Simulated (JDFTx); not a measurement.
**Single-point calculation, with input and output: SiO2**

SiO2 (9 atoms in the cell), computed with Kohn-Sham DFT of a periodic cell, PBEsol, PseudoDojo-SR-PBEsol-0.4.1-standard, no spin polarisation (JDFTx 1.7.0 (patched build)).

The structure derives from a Materials Project entry. It belongs to a series of runs on one base structure; here: atoms moved at random by about 0.05 A.

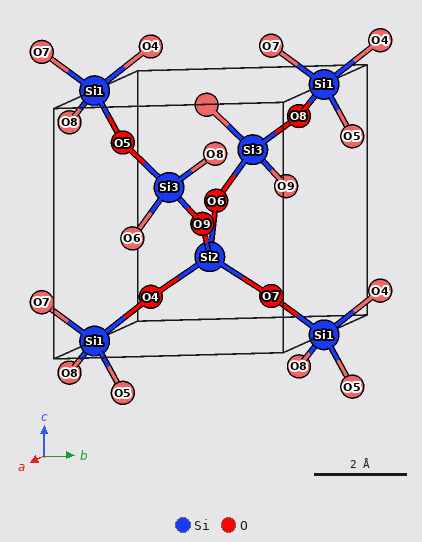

The structure as given in the input (ball-and-stick view of the cell of the calculation, seen slightly off an axis; neighbours outside the cell are drawn fainter; atoms are numbered from 1 in the order of the input). Near neighbours in the crystal (not all of them lie inside the picture): Si has 4 O at 1.53 to 1.70 Å; O has 2 Si at 1.53 to 1.70 Å.

### Input file
```
lattice \
    9.5640716464    -4.7820358231     0.0000000000 \
    0.0000000000     8.2827290093     0.0000000000 \
    0.0000000000     0.0000000000    10.4700302580
coords-type Lattice
ion Si     0.5018820000    -0.0041560000    -0.0036060000 1
ion Si     0.5107040000     0.5009340000     0.3218930000 1
ion Si    -0.0021160000     0.5012130000     0.6722400000 1
ion O      0.4197190000     0.2106470000     0.1552830000 1
ion O      0.7907850000     0.2242500000     0.8272890000 1
ion O      0.2055660000     0.4172530000     0.5018800000 1
ion O      0.5770460000     0.7926890000     0.1677190000 1
ion O      0.2083720000     0.7792070000     0.8313870000 1
ion O      0.7984900000     0.5736670000     0.4947860000 1

ion-species pseudo/Si.upf
ion-species pseudo/O.upf
elec-cutoff 42 336
elec-ex-corr gga-PBEsol
kpoint-folding 6 6 5
elec-smearing Fermi 0.0018374661
elec-n-bands 32
electronic-SCF nIterations 100 energyDiffThreshold 1e-09
electronic-minimize nIterations 30 energyDiffThreshold 1e-7
converge-empty-states yes
forces-output-coords Cartesian

dump-name run.$VAR
dump End Ecomponents EigStats BandEigs Kpoints Forces Stress
```

Machine: 1 thread of Arm Neoverse V1, 24 GiB of memory available, shared host.

Launched with:
```bash
jdftx -c 1 -i SiO2.in -o SiO2.out
```

### What the program printed
```
*************** JDFTx 1.7.0 (patched build) ***************

Input parsed successfully to the following command list (including defaults):
[... the input with its defaults ...]

---------- Setting up symmetries ----------

Found 24 point-group symmetries of the bravais lattice
Found 1 space-group symmetries with basis
Applied RMS atom displacement 0 bohrs to make symmetries exact.

---------- Initializing the Grid ----------
R =
[      9.56407     -4.78204            0  ]
[            0      8.28273            0  ]
[            0            0        10.47  ]
unit cell volume = 829.4
G =
[   0.656957   0.379294         -0  ]
[          0   0.758589          0  ]
[          0         -0   0.600111  ]
Minimum fftbox size, Smin = [  80  80  88  ]
Chosen fftbox size, S = [  80  80  90  ]

---------- Initializing tighter grid for wavefunction operations ----------
R =
[      9.56407     -4.78204            0  ]
[            0      8.28273            0  ]
[            0            0        10.47  ]
unit cell volume = 829.4
G =
[   0.656957   0.379294         -0  ]
[          0   0.758589          0  ]
[          0         -0   0.600111  ]
Minimum fftbox size, Smin = [  56  56  64  ]
Chosen fftbox size, S = [  56  56  64  ]

---------- Exchange Correlation functional ----------
Initalized PBEsol GGA exchange.
Initalized PBEsol GGA correlation.

---------- Setting up pseudopotentials ----------
Width of ionic core gaussian charges (only for fluid interactions / plotting) set to 0

Reading pseudopotential file 'pseudo/Si.upf':
  'Si' pseudopotential, 'PBESOL' functional
  Generated using ONCVPSP code by D. R. Hamann
  4 valence electrons, 2 orbitals, 6 projectors, 1001 radial grid points, with lMax = 2
    3S    l: 0   occupation:  2.0   eigenvalue: -0.395742
    3P    l: 1   occupation:  2.0   eigenvalue: -0.149099
  Core radius for overlap checks: 1.86 bohrs.

Reading pseudopotential file 'pseudo/O.upf':
  'O' pseudopotential, 'PBESOL' functional
  Generated using ONCVPSP code by D. R. Hamann
  6 valence electrons, 2 orbitals, 5 projectors, 936 radial grid points, with lMax = 2
    2S    l: 0   occupation:  2.0   eigenvalue: -0.874950
    2P    l: 1   occupation:  4.0   eigenvalue: -0.329796
  Core radius for overlap checks: 1.39 bohrs.

Initialized 2 species with 9 total atoms.

Folded 1 k-points by 6x6x5 to 180 k-points.

---------- Setting up k-points, bands, fillings ----------
Adding inversion symmetry to k-mesh for non-inversion-symmetric unit cell.
Reduced to 92 k-points under symmetry.
Computing the number of bands and number of electrons
Calculating initial fillings.
nElectrons:  48.000000   nBands: 32   nStates: 92

----- Setting up reduced wavefunction bases (one per k-point) -----
average nbasis = 10783.483 , ideal nbasis = 10782.815

---------- Setting up ewald sum ----------
Optimum gaussian width for ewald sums = 2.598909 bohr.
Real space sum over 729 unit cells with max indices [  4  4  4  ]
Reciprocal space sum over 3825 terms with max indices [  7  7  8  ]

---------- Allocating electronic variables ----------
Initializing wave functions:  linear combination of atomic orbitals
Si pseudo-atom occupations:   s ( 2 )  p ( 2 )
O pseudo-atom occupations:   s ( 2 )  p ( 4 )
	FillingsUpdate:  mu: +0.323059441  nElectrons: 48.000000
LCAOMinimize: Iter:   0  F: -106.8547123470796834  |grad|_K:  3.687e-03  alpha:  1.000e+00
	FillingsUpdate:  mu: +0.170788076  nElectrons: 48.000000
LCAOMinimize: Iter:   1  F: -107.3590755025717272  |grad|_K:  1.778e-04  alpha:  5.293e-01  linmin: -4.332e-01  cgtest:  5.983e-01
LCAOMinimize: Encountered beta<0, resetting CG.
[... 7 lines of inner loops ...]
LCAOMinimize: Iter:   5  F: -107.3601747114533538  |grad|_K:  1.060e-06  alpha:  4.260e-01  linmin:  1.153e-06  cgtest: -2.347e-03
	FillingsUpdate:  mu: +0.170386634  nElectrons: 48.000000
LCAOMinimize: Iter:   6  F: -107.3601747594326099  |grad|_K:  1.484e-07  alpha:  6.776e-01  linmin:  4.254e-04  cgtest: -5.676e-04
LCAOMinimize: Converged (|Delta F|<1.000000e-06 for 2 iters).

-------- Electronic minimization -----------
Will mix electronic density at each iteration.
	FillingsUpdate:  mu: +0.170386634  nElectrons: 48.000000
	FillingsUpdate:  mu: +0.156390198  nElectrons: 48.000000
SCF: Cycle:  0   F: -108.091459811393236   dF: -7.313e-01   |Residual|: 5.175e-01   |deigs|: 5.188e-02
	FillingsUpdate:  mu: +0.111777758  nElectrons: 48.000000
SCF: Cycle:  1   F: -108.226184780823061   dF: -1.347e-01   |Residual|: 1.791e-01   |deigs|: 2.536e-02
	FillingsUpdate:  mu: +0.108852954  nElectrons: 48.000000
SCF: Cycle:  2   F: -108.239788520034139   dF: -1.360e-02   |Residual|: 6.083e-02   |deigs|: 6.909e-03
	FillingsUpdate:  mu: +0.120749151  nElectrons: 48.000000
SCF: Cycle:  3   F: -108.242721563648203   dF: -2.933e-03   |Residual|: 2.164e-02   |deigs|: 1.204e-02
	FillingsUpdate:  mu: +0.119512205  nElectrons: 48.000000
SCF: Cycle:  4   F: -108.243060930952709   dF: -3.394e-04   |Residual|: 1.041e-02   |deigs|: 1.207e-03
	FillingsUpdate:  mu: +0.121293628  nElectrons: 48.000000
SCF: Cycle:  5   F: -108.243137111092409   dF: -7.618e-05   |Residual|: 2.753e-03   |deigs|: 1.400e-03
	FillingsUpdate:  mu: +0.122043444  nElectrons: 48.000000
SCF: Cycle:  6   F: -108.243148401609190   dF: -1.129e-05   |Residual|: 1.650e-03   |deigs|: 7.655e-04
	FillingsUpdate:  mu: +0.121875007  nElectrons: 48.000000
SCF: Cycle:  7   F: -108.243151673059572   dF: -3.271e-06   |Residual|: 2.676e-04   |deigs|: 1.384e-04
	FillingsUpdate:  mu: +0.121857341  nElectrons: 48.000000
SCF: Cycle:  8   F: -108.243152422759849   dF: -7.497e-07   |Residual|: 2.090e-04   |deigs|: 4.668e-05
	FillingsUpdate:  mu: +0.121872672  nElectrons: 48.000000
SCF: Cycle:  9   F: -108.243152802550640   dF: -3.798e-07   |Residual|: 1.347e-04   |deigs|: 6.095e-05
	FillingsUpdate:  mu: +0.121886439  nElectrons: 48.000000
SCF: Cycle: 10   F: -108.243152914720426   dF: -1.122e-07   |Residual|: 5.860e-05   |deigs|: 4.269e-05
	FillingsUpdate:  mu: +0.121879907  nElectrons: 48.000000
SCF: Cycle: 11   F: -108.243152980873006   dF: -6.615e-08   |Residual|: 1.639e-05   |deigs|: 9.929e-05
	FillingsUpdate:  mu: +0.121879794  nElectrons: 48.000000
SCF: Cycle: 12   F: -108.243152998076184   dF: -1.720e-08   |Residual|: 8.425e-06   |deigs|: 5.106e-05
	FillingsUpdate:  mu: +0.121878695  nElectrons: 48.000000
SCF: Cycle: 13   F: -108.243153008627104   dF: -1.055e-08   |Residual|: 1.838e-05   |deigs|: 8.871e-05
	FillingsUpdate:  mu: +0.121879316  nElectrons: 48.000000
SCF: Cycle: 14   F: -108.243153011259608   dF: -2.633e-09   |Residual|: 1.184e-05   |deigs|: 4.599e-05
	FillingsUpdate:  mu: +0.121879828  nElectrons: 48.000000
SCF: Cycle: 15   F: -108.243153012650566   dF: -1.391e-09   |Residual|: 1.100e-05   |deigs|: 5.007e-05
	FillingsUpdate:  mu: +0.121880474  nElectrons: 48.000000
SCF: Cycle: 16   F: -108.243153013068536   dF: -4.180e-10   |Residual|: 2.984e-06   |deigs|: 2.627e-05
	FillingsUpdate:  mu: +0.121880414  nElectrons: 48.000000
SCF: Cycle: 17   F: -108.243153013271566   dF: -2.030e-10   |Residual|: 3.718e-06   |deigs|: 3.584e-05
SCF: Converged (|Delta E|<1.000000e-09 for 2 iters).

Setting wave functions to eigenvectors of Hamiltonian
Converging empty states (this may take a while):
EmptyStates: None of the convergence criteria satisfied.
|deigs|: 1.440e-04

# Stress tensor in Cartesian coordinates [Eh/a0^3]:
[  4.07037e-06  5.25962e-05 -0.000113336  ]
[  5.25962e-05 -0.000332571  3.79413e-05  ]
[ -0.000113336  3.79413e-05 -0.000146421  ]

# Ionic positions in lattice coordinates:
ion Si   0.501882000000000  -0.004156000000000  -0.003606000000000 1
ion Si   0.510704000000000   0.500934000000000   0.321893000000000 1
ion Si  -0.002116000000000   0.501213000000000   0.672240000000000 1
ion O   0.419719000000000   0.210647000000000   0.155283000000000 1
ion O   0.790785000000000   0.224250000000000   0.827289000000000 1
ion O   0.205566000000000   0.417253000000000   0.501880000000000 1
ion O   0.577046000000000   0.792689000000000   0.167719000000000 1
ion O   0.208372000000000   0.779207000000000   0.831387000000000 1
ion O   0.798490000000000   0.573667000000000   0.494786000000000 1

# Forces in Cartesian coordinates:
force Si  -0.010637635376838   0.016832226065481  -0.022213299407894 1
force Si  -0.031290568195170  -0.014531880304722   0.056071771657028 1
force Si   0.033962904799150   0.003160583071550  -0.062479579405636 1
force O  -0.004066422218070  -0.002205338042059  -0.000272904959177 1
force O  -0.019191736097535  -0.070333243372402   0.049612365867897 1
force O   0.039945312283141   0.004018405364245  -0.026122034954968 1
force O   0.015664757185301   0.003341112438638  -0.001262765026169 1
force O   0.012064514757654   0.048163003608218   0.033280273484512 1
force O  -0.036450399154983   0.011556087813821  -0.026613571238544 1

# Energy components:
   Eewald =      -63.9592542768476520
       EH =       42.4811146303756644
     Eloc =     -119.0916415231146601
      Enl =      -15.0100915386505278
      Exc =      -30.0032420755735387
 Exc_core =        3.7960828091104322
       KE =       73.5438789614288027
-------------------------------------
     Etot =     -108.2431530132714528
       TS =        0.0000000000001150
-------------------------------------
        F =     -108.2431530132715665

IonicMinimize: Iter:   0  F: -108.243153013271566  |grad|_K:  3.126e-02
IonicMinimize: None of the convergence criteria satisfied after 0 iterations.

#--- Lowdin population analysis ---
# oxidation-state Si +1.845 +1.817 +1.842
# oxidation-state O -0.812 -0.823 -0.824 -0.812 -0.821 -0.819

Dumping 'run.eigStats' ...
	eMin: -0.650266 at state 0 ( [ +0.000000 +0.000000 +0.000000 ] spin 0 )
	HOMO: +0.076514 at state 13 ( [ +0.000000 +0.500000 +0.000000 ] spin 0 )
	mu  : +0.121881
	LUMO: +0.273352 at state 0 ( [ +0.000000 +0.000000 +0.000000 ] spin 0 )
	eMax: +0.500103 at state 1 ( [ +0.000000 +0.000000 +0.200000 ] spin 0 )
	HOMO-LUMO gap: +0.196839
	Optical gap  : +0.203726 at state 0 ( [ +0.000000 +0.000000 +0.000000 ] spin 0 )
WARNING: the last solve of the electrons (or of bands or displaced states from it) ended unconverged.
Done!
```

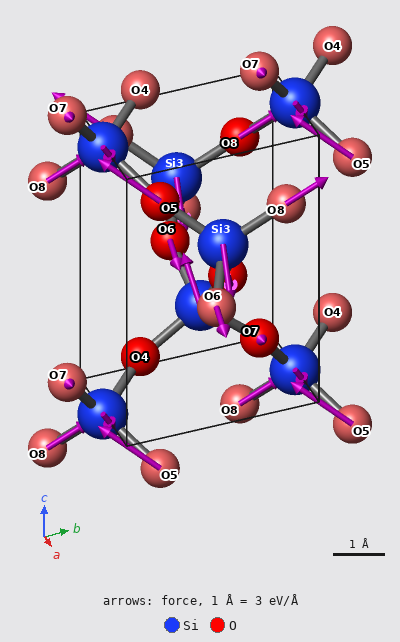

Forces on the atoms as pink arrows (ball-and-stick view of the cell of the calculation, seen slightly off an axis; neighbours outside the cell are drawn fainter; atoms are numbered from 1 in the order of the input); the smallest are left out. The largest act on O5 (4.53 eV/Å); Si3 (3.66 eV/Å); Si2 (3.39 eV/Å); O8 (3.07 eV/Å), among others. The geometry is not a stationary point of this energy.

### Summary

| quantity | value |
| --- | --- |
| outcome | converged |
| space group (tolerance 0.01 Å) | P1 (1) |
| electrons treated | 48 |
| free energy | −2945.4462 eV |
| gap on the k-point mesh | 5.36 eV |
| pressure | 4.66 GPa |
| largest force (length of the vector) | 4.535 eV/Å |
| wall time | 45 min |
| peak memory | 2.6 GiB |

### Notes

Notes on the run: WARNING: the last solve of the electrons (or of bands or displaced states from it) ended unconverged.
